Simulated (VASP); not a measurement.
```
Na H
1.0
     4.83180    0.00000    0.00000
     0.00000    4.83180    0.00000
     0.00000    0.00000    4.83180
Na H
4 4
Direct
  0.00000 0.00000 0.00000
  0.50000 0.50000 0.00000
  0.50000 0.00000 0.50000
  0.00000 0.50000 0.50000
  0.50000 0.00000 0.00000
  0.00000 0.50000 0.00000
  0.00000 0.00000 0.50000
  0.50000 0.50000 0.50000
```

Space group Fm-3m.

Computed with Kohn-Sham DFT of a periodic cell, PBE, VASP PAW PBE potentials, recommended in VASP 6.6.1.

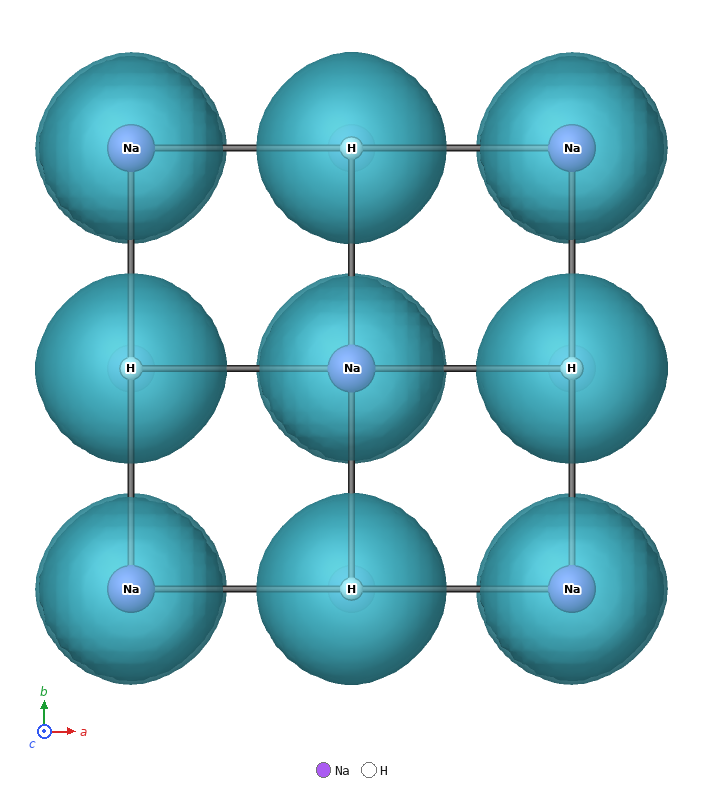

NaH. Isosurface of the valence pseudo-density at 0.1 e/Å³ (cyan), seen along the c axis. Sticks mark near contacts.

The density is the valence pseudo-density of a PAW calculation; it isn't the true density close to the nuclei.

### What does this surface tell about the bonding?

At this value the density breaks into separate islands; it holds about 90 % of the electrons treated as valence. It bridges none of the near contacts. It is pinched off along the shortest Na–H (2.42 Å) contacts. On the grid the lowest density along these lines, outside the cores, is 0.08 e/Å³ (Na–H, 2.42 Å).

Run time: the PBE single point behind this (2 atoms in its input) took 4.1 s (wall time) on one MPI rank of AMD EPYC 9R45 (Zen 5). The command was `mpirun -np 1 vasp_std > vasp.out`. The host was shared, so the time is rough.
